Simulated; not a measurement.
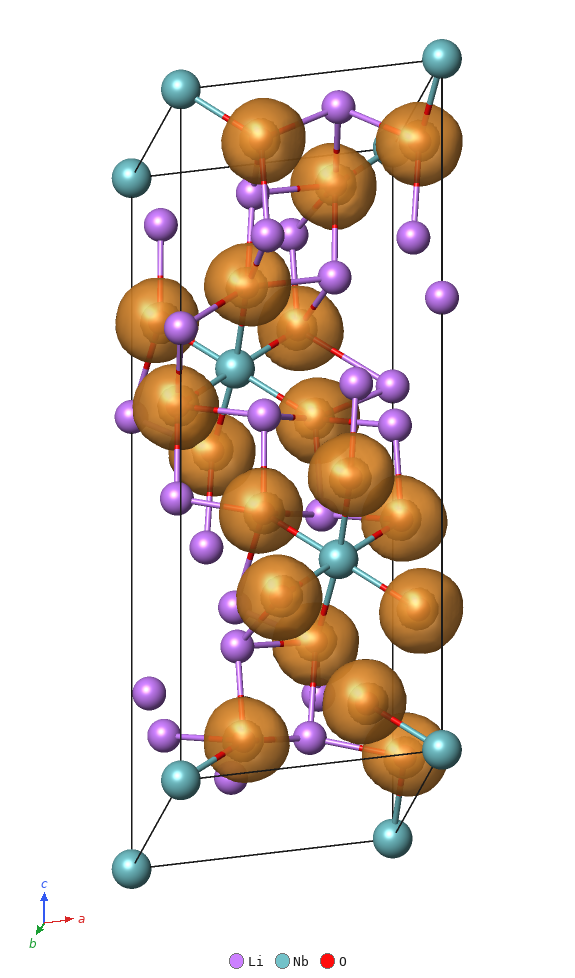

Figure. Li7NbO6. Isosurface of the ELF at 0.75 (orange), seen at an oblique angle. Core shells and regions of very low density are left out. Sticks mark near contacts.

Space group R3; a structure from a database of computed crystals, not necessarily the ambient phase; not relaxed (largest force 0.3 eV/Å); computed pressure about −3 GPa in this cell.

These are results of DFT, PBE, plane-wave PAW, default files, scalar-relativistic, frozen cores, not measurements.

What do the ELF domains correspond to?

The surface consists of 18 regions wrapped around O (the valence shell of each), counted in one cell of 42 atoms. Regions shared between cells count once.

Values along the shortest contacts:
Li–O (1.90 Å): the ELF peaks at about 0.85 in the valence shell of O, 0.6 Å from its nucleus, and falls to about 0.05 next to Li: a closed-shell, largely ionic contact. Nb–O (2.02 Å): the ELF peaks at about 0.80 in the valence shell of O, 0.6 Å from its nucleus, and drops to about 0.25 between the two atoms; no localised pair shows between them.

The run behind this (14 atoms in its input) took 6.1 s of wall time on one thread of Intel Xeon 6975P-C (Granite Rapids), with a peak memory of 0.46 GiB. The command was `dft run input.yaml --threads 1 --pin off --max-ram 3072MiB --backend cpu --events-out ev --progress --plain --runs-dir out`. The host was shared, and the program was a development build.
